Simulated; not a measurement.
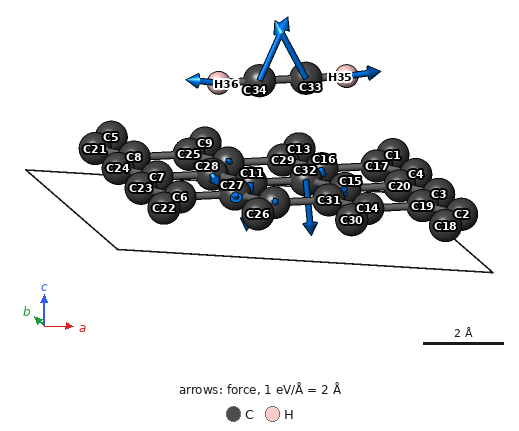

Starting geometry of a slab of composition HC17 (cut from the R-3m phase) with the computed forces as blue arrows. A ball-and-stick model of the cell of the calculation, outlined in the plane, without the vacuum (origin shifted), seen slightly off an axis.

Case: 1 C2H2 a cell, flat, over a top C site. The slab is the (0 0 1) face of C with C2H2 on it. 1 atoms are held fixed.

Method: DFT PBE+D3(BJ), scalar-relativistic, plane waves, PAW.

The input:
```yaml
crystal:
  lattice:
    - [9.8601980332, 0.0, 0.0]
    - [-4.9300990166, 8.5391819831, 0.0]
    - [0.0, 0.0, 18.0016100064]
  atoms:
    - { symbol: C, position: [0.4166666667, 0.3333333333, 0.4444046948] }
    - { symbol: C, position: [0.4166666667, 0.5833333333, 0.4444046948] }
    - { symbol: C, position: [0.4166666667, 0.8333333333, 0.4444046948] }
    - { symbol: C, position: [0.4166666667, 0.0833333333, 0.4444046948] }
    - { symbol: C, position: [0.6666666667, 0.3333333333, 0.4444046948] }
    - { symbol: C, position: [0.6666666667, 0.5833333333, 0.4444046948] }
    - { symbol: C, position: [0.6666666667, 0.8333333333, 0.4444046948] }
    - { symbol: C, position: [0.6666666667, 0.0833333333, 0.4444046948] }
    - { symbol: C, position: [0.9166666667, 0.3333333333, 0.4444046948] }
    - { symbol: C, position: [0.9166666667, 0.5833333333, 0.4444046948] }
    - { symbol: C, position: [0.9166666667, 0.8333333333, 0.4444046948] }
    - { symbol: C, position: [0.9166666667, 0.0833333333, 0.4444046948] }
    - { symbol: C, position: [0.1666666667, 0.3333333333, 0.4444046948] }
    - { symbol: C, position: [0.1666666667, 0.5833333333, 0.4444046948] }
    - { symbol: C, position: [0.1666666667, 0.8333333333, 0.4444046948] }
    - { symbol: C, position: [0.1666666667, 0.0833333333, 0.4444046948] }
    - { symbol: C, position: [0.3333333333, 0.1666666667, 0.4444941315] }
    - { symbol: C, position: [0.3333333333, 0.4166666667, 0.4444941315] }
    - { symbol: C, position: [0.3333333333, 0.6666666667, 0.4444941315] }
    - { symbol: C, position: [0.3333333333, 0.9166666667, 0.4444941315] }
    - { symbol: C, position: [0.5833333333, 0.1666666667, 0.4444941315] }
    - { symbol: C, position: [0.5833333333, 0.4166666667, 0.4444941315] }
    - { symbol: C, position: [0.5833333333, 0.6666666667, 0.4444941315] }
    - { symbol: C, position: [0.5833333333, 0.9166666667, 0.4444941315] }
    - { symbol: C, position: [0.8333333333, 0.1666666667, 0.4444941315] }
    - { symbol: C, position: [0.8333333333, 0.4166666667, 0.4444941315] }
    - { symbol: C, position: [0.8333333333, 0.6666666667, 0.4444941315] }
    - { symbol: C, position: [0.8333333333, 0.9166666667, 0.4444941315] }
    - { symbol: C, position: [0.0833333333, 0.1666666667, 0.4444941315] }
    - { symbol: C, position: [0.0833333333, 0.4166666667, 0.4444941315] }
    - { symbol: C, position: [0.0833333333, 0.6666666667, 0.4444941315] }
    - { symbol: C, position: [0.0833333333, 0.9166666667, 0.4444941315] }
    - { symbol: C, position: [0.0833333333, 0.9166666667, 0.5900366691] }
    - { symbol: C, position: [-0.0578113137, 0.844766275, 0.5900366691] }
    - { symbol: H, position: [0.207277237, 0.9798081412, 0.5900366691] }
    - { symbol: H, position: [-0.1817552173, 0.7816248005, 0.5900366691] }
basis:
  ecutwfc: 420
kpoints:
  mp_grid: { grid: [2, 2, 1] }
hamiltonian:
  xc: pbe
  dispersion: d3bj
scf:
  occupations: { method: gaussian, width: 0.05 }
output:
  forces: true
  eigenvalues: true
relax:
  adjacent_minimum: "off"
  f_tol: 0.04
  max_steps: 100
  constraints: [{ sites: [0] }]
efield:
  axis: 3
  dipole_correction: true
  ramp_width: 0.04
```

Command:
```bash
dft run input.yaml --threads 4 --pin off --max-ram 10240MiB --backend cpu --events-out ev --progress --plain --runs-dir out
```

### What follows when this structure is relaxed?

It isn't relaxed: the largest force vector, on C34, is 0.89 eV/Å. The final displacements follow the starting forces only in part (cosine between the two patterns 0.51). Over 5 geometry steps the energy falls by 0.424 eV per cell of the calculation. Largest force component: 0.81 eV/Å at the start, 0.037 eV/Å at the end. The largest moves, 0.75 Å, are those of C34 and H36. C34 goes along the normal (+c). Largest moves by element: C 0.75 Å, H 0.75 Å. The cell doesn't change. Some distances before and after: C33–H35 1.058 → 1.070 Å.

The PBE+D3(BJ) relaxation behind this (36 atoms in its input) took 73 s (wall time) on 4 threads of Intel Xeon Platinum 8259CL (Skylake/Cascade Lake), with a peak memory of 3.4 GiB. The host was shared with other jobs. The program was a development build.
